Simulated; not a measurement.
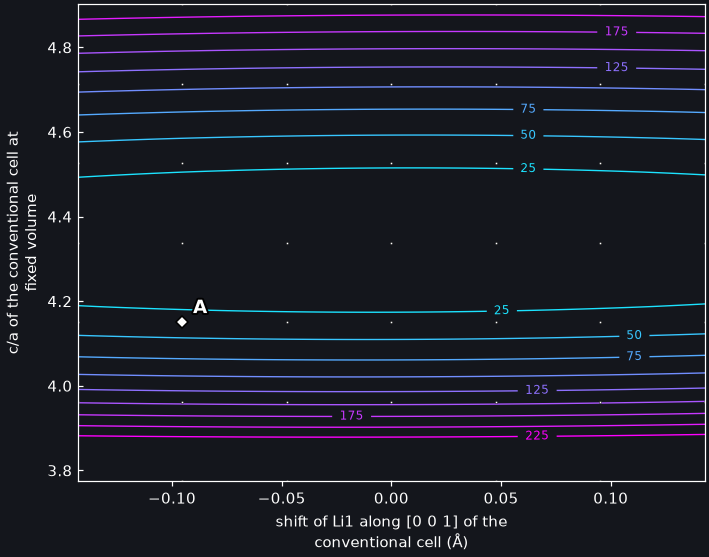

LiCNO (R3m, No. 160; 4 atoms in the cell). The energy is mapped over a free internal coordinate and the cell. First axis: shift of Li1 along [0 0 1] of the conventional cell, Cartesian (0 0 −1), its symmetry partners moved as symmetry demands (measured in the relaxed cell). Second axis: c/a of the conventional cell at fixed volume. Nothing is relaxed (all other coordinates fixed). Grid: 7 × 7 points. Points are written as (first, second). Energies: meV/atom, counted from the lowest grid point. All numbers below come from an electronic-structure code, DFT PBE, scalar-relativistic, plane waves, PAW. Settings: cutoff 520 eV, k-mesh 9×9×9, gaussian smearing 0.05 eV, no spin polarisation.

In the figure: contour lines labelled in meV/atom (none above 225), dots at the grid points, the point A. Between grid points the surface is interpolated.

### Is A at rest? If not, where is it pushed?

A, at (−0.095 Å, 4.150), is not a stationary point. The computed force is 44 meV/atom for each Å towards larger values of the first coordinate and 360 meV/atom for each unit towards larger values of the second coordinate.

Time and hardware: the run behind this (4 atoms in its input) took 6.3 min (wall time) on one thread of Arm Neoverse V1. Command: `dft run input.yaml --threads 1 --pin off --max-ram 2048MiB --backend cpu --events-out ev --progress --plain --runs-dir out`. The host was shared, and the program was a development build.
